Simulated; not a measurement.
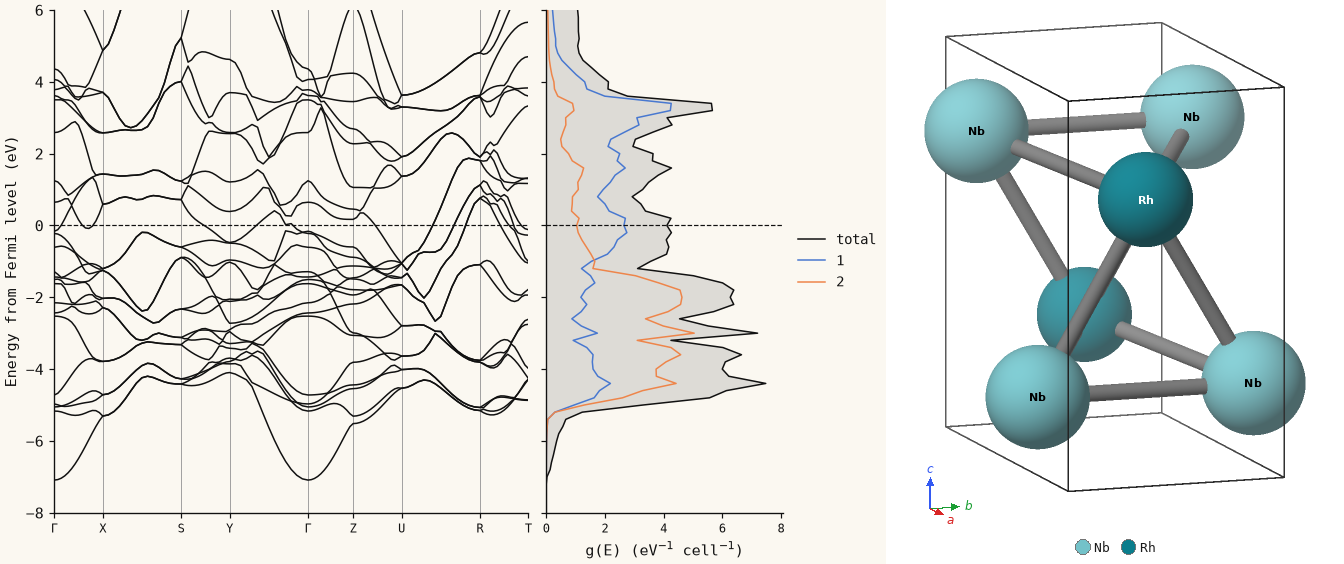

Band structure and density of states, beside the structure. Energies are counted from the Fermi level. The path runs straight from each named point to the next. The partial curves are projected on atomic shells.

The material is NbRh, space group Pmma, 4 atoms in the cell.

DFT, PBEsol, all-electron LAPW, scalar-relativistic, no spin polarisation, 7×12×7 k mesh, Fermi-Dirac smearing of 0.03 eV.

**The numbered curves are projections. Which is which? The candidates: Nb 4d, Rh 4d.**

1 is Nb 4d; 2 is Rh 4d.

**Metal, semiconductor or insulator?**

A metal: 6 bands cross the Fermi level along this path.

The cell is at −7 GPa in this functional.

Run time: the run behind this (4 atoms in its input) needed 3.5 min of wall time on one thread (processor not recorded). The program was a development build.
